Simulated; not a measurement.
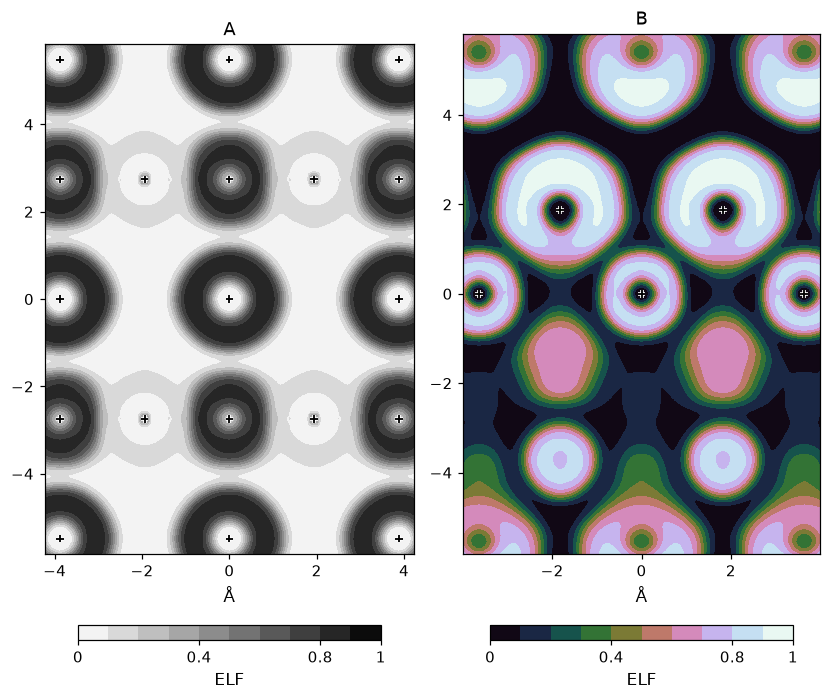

The electron localisation function of 2 systems, each on a plane through atoms (crosses mark nuclei in the plane).

Theory: DFT, PBE0, plane waves, PAW.

System 1: ZrS$_{3}$, the (101) plane of the conventional cell. Space group P2₁/m; a cell that goes back to a database of computed crystals (as listed there, or changed since), not necessarily the ambient phase; started from the database structure prototype, which need not be the ambient phase; not relaxed (largest force 0.3 eV/Å).

```cif
data_structure
_symmetry_space_group_name_H-M 'P 1'
_symmetry_Int_Tables_number 1
_cell_length_a 5.1519
_cell_length_b 3.6379
_cell_length_c 9.0094
_cell_angle_alpha 90.000
_cell_angle_beta 97.403
_cell_angle_gamma 90.000
_cell_volume 167.45
loop_
_atom_site_label
_atom_site_type_symbol
_atom_site_fract_x
_atom_site_fract_y
_atom_site_fract_z
_atom_site_occupancy
Zr1 Zr 0.28472 0.75000 0.65460 1
Zr2 Zr 0.71528 0.25000 0.34540 1
S1 S 0.87367 0.75000 0.16840 1
S2 S 0.12633 0.25000 0.83160 1
S3 S 0.23743 0.25000 0.44551 1
S4 S 0.76257 0.75000 0.55449 1
S5 S 0.52719 0.25000 0.82840 1
S6 S 0.47281 0.75000 0.17160 1
```

System 2: LaGaO$_{3}$, the (101̄) plane of the conventional cell. Space group Pm-3m; a cell that goes back to a database of computed crystals (as listed there, or changed since), not necessarily the ambient phase; started from the database structure prototype, which need not be the ambient phase.

```cif
data_structure
_symmetry_space_group_name_H-M 'P 1'
_symmetry_Int_Tables_number 1
_cell_length_a 3.8782
_cell_length_b 3.8782
_cell_length_c 3.8782
_cell_angle_alpha 90.000
_cell_angle_beta 90.000
_cell_angle_gamma 90.000
_cell_volume 58.33
loop_
_atom_site_label
_atom_site_type_symbol
_atom_site_fract_x
_atom_site_fract_y
_atom_site_fract_z
_atom_site_occupancy
La1 La 0.50000 0.50000 0.50000 1
Ga1 Ga 0.00000 0.00000 0.00000 1
O1 O 0.00000 0.50000 0.00000 1
O2 O 0.00000 0.00000 0.50000 1
O3 O 0.50000 0.00000 0.00000 1
```

**Which map belongs to which system?**

Panel A is system 2, LaGaO$_{3}$: the plane holds La, Ga and O. Ga–O (1.94 Å): the ELF peaks at about 0.85 in the valence shell of O, 0.6 Å from its nucleus, and is about 0.30 at the midpoint. Panel B is system 1, ZrS$_{3}$: the plane holds Zr and S. Zr–S (2.62 Å): the ELF peaks at about 0.85 in the valence shell of S, 0.8 Å from its nucleus, and is about 0.35 at the midpoint.

Run times: of two timed runs behind this (PBE0 single point; inputs of 5 to 8 atoms), the shorter needed 27 s of wall time and the longer 1.9 min, on 4 threads of Arm Neoverse V1. Launch command: `dft run input.yaml --threads 4 --pin off --max-ram 5529MiB --backend cpu --events-out ev --progress --plain --runs-dir out`. The hosts were shared with other jobs. The program was a development build.
